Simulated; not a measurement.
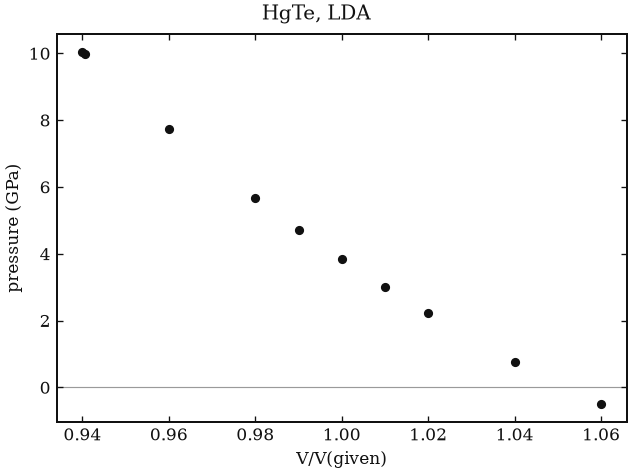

How it was computed, with an electronic-structure code: periodic Kohn-Sham DFT of a crystal at fixed atoms, scaled to the stated factor times the given cell; pressure positive in compression. Level: LDA, no spin-orbit coupling.

| setting | value |
| --- | --- |
| method | frozen-core PAW |
| relativity | scalar |
| k mesh | 10×10×10 |
| occupations | Fermi–Dirac |
| smearing width | 0.08 eV |
| wave cutoff | 420 eV |
| PAW set | soft_2 |

Cell as given: a = 4.132 Å, b = 4.132 Å, c = 4.132 Å, α = 60.00°, β = 60.00°, γ = 60.00°; 2 atoms.

Caption: Pressure against V/V(given) for HgTe, space group Fm-3m (No. 225).

V(given) is 24.94 Å³/atom.

The pressure falls from 10.0 GPa at V/V(given) 0.9400 to −0.5 GPa at 1.0600, and changes sign near 1.052. The volume at zero pressure from a fit of the pressures is 26.2 Å³/atom. The bulk modulus from that fit is 66.4 GPa.

Limits of the calculation: PAW files made with PBE; no spin-orbit coupling on heavy atoms.

Timing: 10 timed runs behind this (inputs of 2 atoms) took 4.9 to 16 s of wall time each (median 5.4 s), on one thread of Arm Neoverse V1. The hosts were shared with other jobs. The program was a development build.
